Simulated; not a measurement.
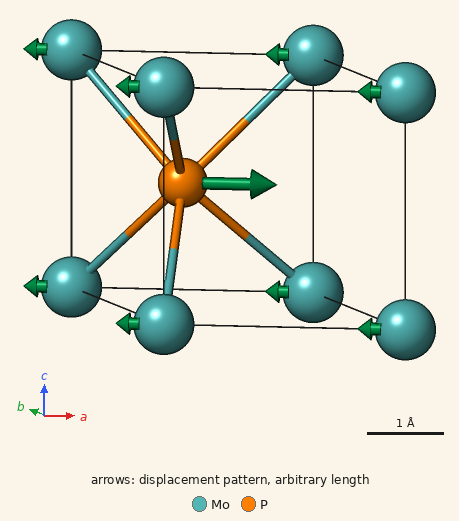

One vibrational mode of a crystal of MoP relaxed at 2 GPa at the zone centre. Displacements are drawn as green arrows; their common scale and sign are arbitrary. The picture is a ball-and-stick view of the cell of the calculation, seen slightly off an axis.

Theory: DFT PBE, scalar-relativistic, plane waves, PAW.

The input:
```yaml
crystal:
  lattice:
    - [3.2323187252, 0.0, 0.0]
    - [-1.6161593626, 2.7992701292, 0.0]
    - [0.0, 0.0, 3.1873302971]
  atoms:
    - { symbol: Mo, position: [0.0, 0.0, 0.0] }
    - { symbol: P, position: [0.3333333333, 0.6666666667, 0.5] }
basis:
  ecutwfc: 420
kpoints:
  mp_grid: { grid: [18, 18, 14] }
hamiltonian:
  xc: pbe
scf:
  occupations: { method: fermi_dirac, width: 0.15 }
output:
  eigenvalues: true
phonons:
  method: dfpt
  eigenvectors: true
```

Run as
```bash
dft run input.yaml --threads 1 --pin off --max-ram 3072MiB --backend cpu --events-out ev --progress --plain --runs-dir out
```

The frequencies depend somewhat on the k-mesh and the smearing.

Question: Describe the mode and give its frequency.

Answer: This is the E′ mode (doubly degenerate; one member of the set is drawn) at 402 cm⁻¹, the highest optical level, infrared- and Raman-active by symmetry. The P sublattice moves against the Mo sublattice, along a; the kinetic energy is shared as P 76 %, Mo 24 %. The crystal is a metal, so free carriers screen the infrared response.

The PBE phonon run behind this needed 42 s of wall time on one thread of AMD EPYC 9R45 (Zen 5), with a peak memory of 1.1 GiB. The host was shared with other jobs. The program was a development build.
